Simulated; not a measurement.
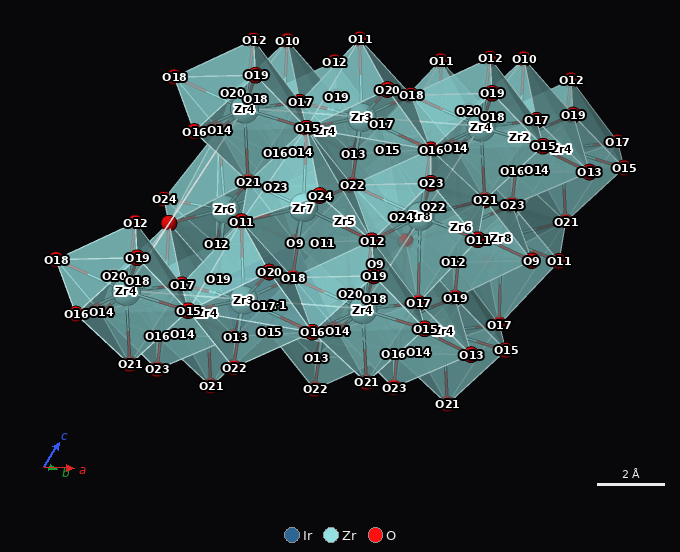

Fig. 1: The structure of run A (polyhedral view of the cell of the calculation, seen at an oblique angle; polyhedra are completed across the faces of the cell; atoms are numbered from 1 in the order of the input).

## Zr$_{7}$IrO$_{16}$: a changed input and its effect

System: Zr$_{7}$IrO$_{16}$ (defect cell, 24 atoms in the cell, total charge +1).
Method of run A: DFT PBE, scalar-relativistic, plane waves, PAW, spin-polarised.

The structure derives from a Materials Project entry. Text and figures count atoms from 1; the logs count them from 0 in places.

## The input, run A
```yaml
crystal:
  lattice:
    - [-5.1158283576, -5.1158283576, 0.0]
    - [-5.1158283576, 0.0, -5.1158283576]
    - [0.0, -5.1158283576, -5.1158283576]
  atoms:
    - { symbol: Ir, position: [0.4687623266, 0.4774294359, 0.0255883576], spin: 2.0 }
    - { symbol: Zr, position: [0.9945199033, 0.5039704616, -0.0023054804] }
    - { symbol: Zr, position: [0.4997989884, 0.9986730986, -0.0023084662] }
    - { symbol: Zr, position: [1.0025033811, 1.0065342978, -0.0043913666] }
    - { symbol: Zr, position: [0.507168767, 0.5114542219, 0.4905916624] }
    - { symbol: Zr, position: [0.994644919, 0.5038916568, 0.5040459364] }
    - { symbol: Zr, position: [0.499714683, 0.9988848108, 0.5039607186] }
    - { symbol: Zr, position: [0.9931673005, 0.997404591, 0.5050726942] }
    - { symbol: O, position: [0.3999692478, 0.4114069712, 0.3512441383] }
    - { symbol: O, position: [0.8692672454, 0.3386065061, 0.3956843435] }
    - { symbol: O, position: [0.3344106036, 0.8735139507, 0.3955786151] }
    - { symbol: O, position: [0.8986853047, 0.9029080207, 0.3499002881] }
    - { symbol: O, position: [0.4015273778, 0.4111857209, 0.8365045638] }
    - { symbol: O, position: [0.8101951449, 0.3814438095, 0.9059489962] }
    - { symbol: O, position: [0.3732445625, 0.8205098763, 0.9050815134] }
    - { symbol: O, position: [0.8982606126, 0.9025476703, 0.8491772271] }
    - { symbol: O, position: [0.1508943113, 0.1550570591, 0.0648856273] }
    - { symbol: O, position: [0.592944613, 0.1194616376, 0.1430667582] }
    - { symbol: O, position: [0.1161446282, 0.5950731797, 0.1426250123] }
    - { symbol: O, position: [0.6569940228, 0.6676309732, 0.1267025888] }
    - { symbol: O, position: [0.1504114343, 0.1545321562, 0.6286342429] }
    - { symbol: O, position: [0.5948491702, 0.1071244664, 0.649068745] }
    - { symbol: O, position: [0.1029500536, 0.5991238564, 0.6490488632] }
    - { symbol: O, position: [0.6619536547, 0.6651647663, 0.5458657087] }
  host:
    lattice:
      - [0.0, 2.5579141788, 2.5579141788]
      - [2.5579141788, 0.0, 2.5579141788]
      - [2.5579141788, 2.5579141788, 0.0]
    atoms:
      - { symbol: Zr, position: [0.0, 0.0, 0.0] }
      - { symbol: O, position: [0.25, 0.25, 0.25] }
      - { symbol: O, position: [0.75, 0.75, 0.75] }
total_charge: 1
basis:
  ecutwfc: 420
  xc_grid: 2
kpoints:
  mp_grid: { grid: [2, 2, 2], shift: [0.0, 0.0, 0.0] }
hamiltonian:
  xc: pbe
scf:
  occupations: { method: gaussian, width: 0.01 }
output:
  forces: true
  stress: false
  eigenvalues: true
  populations: true
  charged_corrections:
    defect_position: [0.5, 0.5, 0.0]
    epsilon: [[48.3206, 0.0, 0.0], [0.0, 48.3206, 0.0], [0.0, 0.0, 48.3206]]
  write_density: true
  write_potential: true
  elf: true
  volumetric_format: npy
magnetization:
  spin_polarized: true
relax:
  adjacent_minimum: "off"
  f_tol: 0.025
  max_steps: 45
```

Command:
```bash
dft run input.yaml --threads 4 --pin off --max-ram 10240MiB --backend cpu --events-out ev --progress --plain --runs-dir out
```

Hardware: 4 threads of Intel Xeon (Granite Rapids), 32 GiB of memory available, shared host.

## Output, shortened to warnings, some set-up lines, iterations and results (run A)
```
WARN: the starting moments were not kept: the SCF closed with an absolute magnetisation of 1.0e-3 μB, where they sum to 2 μB in size (1 site). That is at most 0.1 of that sum. Measured as dr2_m measures the in/out step, that magnetisation stands 2.9e-7 eV from none, at or under the dr2_threshold of 1.0e-4 eV: it is no larger than a step whose dr2_m would equal this threshold. The system may hold …
Basis set: ecut = 420 eV, 5209 PW (Γ), exchange–correlation on 100×100×100 points (8 copies of the dense FFT grid, shifted against one another)
Symmetry: 1 space group operations
k-points: 8
Initial density: superposition of atomic densities (chi_scale 0.1, normalization cell, long waves kept (reshape's long-wave potential 0.07 eV rms))
[...]
SCF iter   1: F=—  HF=-50349.305538 eV  |F-HF|=—  |Δ(HF+E_count)|=         —  Δρ=4.11e-2 (↑4.11e-2 ↓3.69e-2)  dr2=2.22e1  dr2_m=1.82e-1  M=2.000 μB ∫|m|=2.121 μB  β_m=0.30  …
SCF iter   2: F=—  HF=-50346.558483 eV  |F-HF|=—  |Δ(HF+E_count)|=    2.75e0  Δρ=2.67e-2 (↑2.67e-2 ↓2.34e-2)  dr2=8.23e0  dr2_m=1.13e-1  M=2.000 μB ∫|m|=2.106 μB  β_m=0.50  …
SCF iter   3: F=—  HF=-50345.118690 eV  |F-HF|=—  |Δ(HF+E_count)|=    1.44e0  Δρ=9.93e-3 (↑9.40e-3 ↓9.93e-3)  dr2=9.21e-1  dr2_m=2.81e-2  M=2.000 μB ∫|m|=2.096 μB  β_m=0.58  …
SCF iter   4: F=—  HF=-50345.193384 eV  |F-HF|=—  |Δ(HF+E_count)|=   7.47e-2  Δρ=4.39e-3 (↑3.87e-3 ↓4.39e-3)  dr2=1.44e-1  dr2_m=9.00e-3  M=2.000 μB ∫|m|=2.085 μB  β_m=0.69  …
SCF iter   5: F=—  HF=-50345.221950 eV  |F-HF|=—  |Δ(HF+E_count)|=         —  Δρ=2.48e-3 (↑1.90e-3 ↓2.48e-3)  dr2=3.55e-2  dr2_m=2.74e-3  M=2.000 μB ∫|m|=2.068 μB  β_m=0.69  …
[... 136 lines ...]
SCF iter   5: F=—  HF=-50346.138798 eV  |F-HF|=—  |Δ(HF+E_count)|=   5.61e-7  Δρ=4.61e-6 (↑4.61e-6 ↓4.61e-6)  dr2=2.69e-7  dr2_m=3.27e-11  M=0.000 μB ∫|m|=0.000 μB  β_m=0.72  …
SCF iter   6: F=—  HF=-50346.138798 eV  |F-HF|=—  |Δ(HF+E_count)|=   2.53e-7  Δρ=1.54e-6 (↑1.54e-6 ↓1.54e-6)  dr2=3.91e-8  dr2_m=4.10e-13  M=0.000 μB ∫|m|=0.000 μB  β_m=0.86  …
SCF iter   7: F=-50346.138798 eV  HF=-50346.138798 eV  |F-HF|=4.24e-8  |Δ(HF+E_count)|=   3.72e-9  Δρ=2.05e-6 (↑2.05e-6 ↓2.05e-6)  dr2=4.66e-8  dr2_m=9.36e-15  M=0.000 μB …
SCF 12 converged in 7 iterations: F = -50346.138798 eV  dr2 = 4.66e-8
relax step  12: F+E_penalty+E_count = -50346.13879821 eV  Δ(F+E_penalty+E_count) = -2.763e-4 eV  max|allowed force component| = 7.088e-4 eV/Å  Δτ_max = 0.0018 Å  (7 SCF …
SCF converged after 7 iterations
Magnetization: 0.0000 μB (98.0000 up, 98.0000 down)
Absolute magnetization: 0.0000 μB (∫|ρ↑−ρ↓|, with the PAW one-centre terms)
Spin contamination: 0.0000 ħ² per cell (⟨S²⟩ above its minimum at these occupations)
Per-site moments (μB) at R_I (Å): [(-4.613998105363053e-11, 0.8125410484891389), (4.4650112498634315e-10, 0.8814287429576367), (4.4670772246523033e-10, 0.8814285705225288), (6.944824573742259e-11, 0.8814192481813353), (2.8080179846498564e-10, 0.8814209551687212), (-3.4655899592257295e-10, …
Free energy (F): -50346.138798 eV
Harris-Foulkes:  -50346.138798 eV  (|F-HF|=4.24e-8)
Internal energy: -50346.138798 eV  (E = F + TS)
E sigma→0 (E₀):  -50346.138798 eV
Fermi energy:    13.252913 eV
--- Per-component energies (eV) ---
  E_band       = -738.330670
  E_kinetic    = 5749.095127
  E_local      = -10500.477155  (includes V_loc(G=0)·N_el)
  E_nonlocal   = 1364.966214
  E_hartree    = 3570.588934
  E_xc         = -2582.504006
  E_vxc        = -3146.078449  (∫ρ·V_xc dr)
  E_paw        = -32416.702152  (= ΣΔE_a)
  E_vpaw       = -1347.052279  (= ΣTr[D̂ρ^β])
  E_aug_tail   = 0.039596  (compensation charges beyond the density's cutoff)
  E_ewald      = -15531.145356
  E_smearing   = -0.000000  (= −TS)
  E_closure    = 0.000000  (closes the sum)
  E_deformation_potential = 21.133526  (in the stress; not in F)
  Σ components = -50346.138798   (vs F -50346.138798, Δ=0.00e0)
--- Forces (eV/Å), atoms counted from 1 ---
  atom   1  Ir     0.00030014    -0.00022904    -0.00008286
  atom   2  Zr    -0.00034017    -0.00029713    -0.00030408
  atom   3  Zr    -0.00051502    -0.00026322    -0.00013504
  atom   4  Zr     0.00069607    -0.00012616    -0.00001227
  atom   5  Zr    -0.00000348    -0.00041269    -0.00008439
  atom   6  Zr    -0.00022251     0.00041682     0.00002134
  atom   7  Zr    -0.00034084    -0.00016729     0.00010158
[...]
```

The input of run B differs as follows (lines with − go, lines with + come):
```diff
-total_charge: 1
+total_charge: -1
-  write_density: true
-  write_potential: true
-  elf: true
-  volumetric_format: npy
```

Predict how the results change.

The total energies belong to different systems, so their difference says nothing on which is more stable or more accurate. The gap on the mesh goes from 1.82 to 1.87 eV. A charged cell is computed with a uniform neutralising background, so its energy and pressure depend on the cell and aren't those of a real crystal. The SCF takes 99 iterations over all geometry steps against 122.

## Output, shortened to warnings, some set-up lines, iterations and results (run B)
```
WARN: the starting moments were not kept: the SCF closed with an absolute magnetisation of 2.0e-5 μB, where they sum to 2 μB in size (1 site). That is at most 0.1 of that sum. Measured as dr2_m measures the in/out step, that magnetisation stands 2.6e-11 eV from none, at or under the dr2_threshold of 1.6e-5 eV: it is no larger than a step whose dr2_m would equal this threshold. The system may hold …
Basis set: ecut = 420 eV, 5209 PW (Γ), exchange–correlation on 100×100×100 points (8 copies of the dense FFT grid, shifted against one another)
Symmetry: 1 space group operations
k-points: 8
Initial density: superposition of atomic densities (chi_scale 0.1, normalization cell, long waves kept (reshape's long-wave potential 0.07 eV rms))
[...]
SCF iter   1: F=—  HF=-50319.200981 eV  |F-HF|=—  |Δ(HF+E_count)|=         —  Δρ=3.78e-2 (↑3.78e-2 ↓3.34e-2)  dr2=1.76e1  dr2_m=2.88e-1  M=1.208 μB ∫|m|=1.729 μB  β_m=0.30  …
SCF iter   2: F=—  HF=-50318.248773 eV  |F-HF|=—  |Δ(HF+E_count)|=   9.52e-1  Δρ=2.69e-2 (↑2.69e-2 ↓2.41e-2)  dr2=8.23e0  dr2_m=1.77e-1  M=1.248 μB ∫|m|=1.502 μB  β_m=0.59  …
SCF iter   3: F=—  HF=-50317.828852 eV  |F-HF|=—  |Δ(HF+E_count)|=   4.20e-1  Δρ=1.54e-2 (↑9.22e-3 ↓1.54e-2)  dr2=9.79e-1  dr2_m=1.65e-1  M=0.348 μB ∫|m|=0.702 μB  β_m=0.71  …
SCF iter   4: F=—  HF=-50318.402933 eV  |F-HF|=—  |Δ(HF+E_count)|=   5.74e-1  Δρ=8.95e-3 (↑4.79e-3 ↓8.95e-3)  dr2=2.76e-1  dr2_m=6.57e-2  M=0.000 μB ∫|m|=0.289 μB  β_m=0.86  …
SCF iter   5: F=—  HF=-50318.556750 eV  |F-HF|=—  |Δ(HF+E_count)|=         —  Δρ=3.12e-3 (↑2.65e-3 ↓3.12e-3)  dr2=6.32e-2  dr2_m=3.40e-3  M=0.000 μB ∫|m|=0.041 μB  β_m=0.86  …
[... 115 lines ...]
SCF iter   5: F=—  HF=-50319.982024 eV  |F-HF|=—  |Δ(HF+E_count)|=   6.94e-7  Δρ=5.76e-6 (↑5.59e-6 ↓5.76e-6)  dr2=3.25e-7  dr2_m=8.32e-10  M=0.000 μB ∫|m|=0.000 μB  β_m=0.70  …
SCF iter   6: F=—  HF=-50319.982024 eV  |F-HF|=—  |Δ(HF+E_count)|=   1.01e-8  Δρ=2.11e-6 (↑2.11e-6 ↓2.00e-6)  dr2=4.42e-8  dr2_m=2.98e-10  M=0.000 μB ∫|m|=0.000 μB  β_m=0.77  …
SCF iter   7: F=-50319.982024 eV  HF=-50319.982024 eV  |F-HF|=7.63e-9  |Δ(HF+E_count)|=  6.40e-10  Δρ=8.78e-7 (↑8.71e-7 ↓8.78e-7)  dr2=9.87e-9  dr2_m=7.24e-12  M=0.000 μB …
SCF 13 converged in 7 iterations: F = -50319.982024 eV  dr2 = 9.87e-9
relax step  13: F+E_penalty+E_count = -50319.98202437 eV  Δ(F+E_penalty+E_count) = -4.703e-4 eV  max|allowed force component| = 6.867e-3 eV/Å  Δτ_max = 0.0064 Å  (7 SCF …
SCF converged after 7 iterations
Magnetization: 0.0000 μB (99.0000 up, 99.0000 down)
Absolute magnetization: 0.0000 μB (∫|ρ↑−ρ↓|, with the PAW one-centre terms)
Spin contamination: 0.0000 ħ² per cell (⟨S²⟩ above its minimum at these occupations)
Per-site moments (μB) at R_I (Å): [(1.0181996346725858e-7, 0.8416742633154483), (-3.7890747019289356e-8, 0.8421614500731194), (1.0034534942023072e-9, 0.8412562354723898), (1.0848658229834636e-8, 0.8348152767653793), (-2.4539790280606236e-9, 0.8446335098673862), (1.6543851162150304e-8, …
Free energy (F): -50319.982024 eV
Harris-Foulkes:  -50319.982024 eV  (|F-HF|=7.63e-9)
Internal energy: -50319.982024 eV  (E = F + TS)
E sigma→0 (E₀):  -50319.982024 eV
Fermi energy:    14.004891 eV
--- Per-component energies (eV) ---
  E_band       = -710.280257
  E_kinetic    = 5816.804593
  E_local      = -10603.043473  (includes V_loc(G=0)·N_el)
  E_nonlocal   = 1375.094118
  E_hartree    = 3619.597356
  E_xc         = -2608.570947
  E_vxc        = -3180.361924  (∫ρ·V_xc dr)
  E_paw        = -32425.948659  (= ΣΔE_a)
  E_vpaw       = -1358.006685  (= ΣTr[D̂ρ^β])
  E_aug_tail   = 0.039959  (compensation charges beyond the density's cutoff)
  E_ewald      = -15493.954971
  E_smearing   = -0.000000  (= −TS)
  E_closure    = 0.000000  (closes the sum)
  E_deformation_potential = -21.133526  (in the stress; not in F)
  Σ components = -50319.982024   (vs F -50319.982024, Δ=0.00e0)
--- Forces (eV/Å), atoms counted from 1 ---
  atom   1  Ir    -0.00137164     0.00510703    -0.00544471
  atom   2  Zr    -0.00519584    -0.00605777    -0.00086121
  atom   3  Zr    -0.00130346     0.00079810    -0.00073096
  atom   4  Zr    -0.00121065     0.00178734    -0.00106604
  atom   5  Zr     0.00041831    -0.00074831     0.00173743
  atom   6  Zr     0.00086183     0.00215600    -0.00200711
  atom   7  Zr     0.00075314    -0.00053298     0.00057511
[...]
```

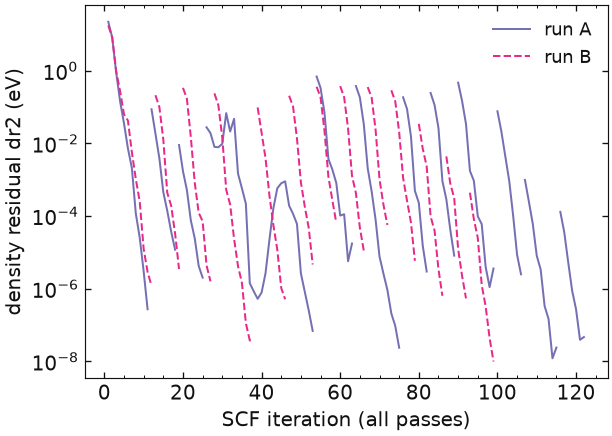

Fig. 2: Convergence of the two runs: density residual dr2 against the SCF iteration. A break in a curve parts two SCF passes. Run A takes 122 iterations in all, and run B takes 99.

## The two runs side by side

| quantity | run A | run B |
| --- | --- | --- |
| outcome | converged | converged |
| free energy per atom (eV) | −2097.7558 | −2096.6659 |
| gap on the mesh (eV) | 1.82 | 1.87 |
| net moment of the cell (μB) | 0.00 | 0.00 |
| absolute moment of the cell (μB) | 0.00 | 0.00 |
| largest force (eV/Å) | 0.001 | 0.008 |
| SCF iterations | 122 | 99 |
| irreducible k-points | 8 | 8 |
| wall time (shared host) | 91 s | 74 s |

For both runs: Warnings: some starting moments were not kept. Spin–orbit coupling is left out, which matters for Ir.
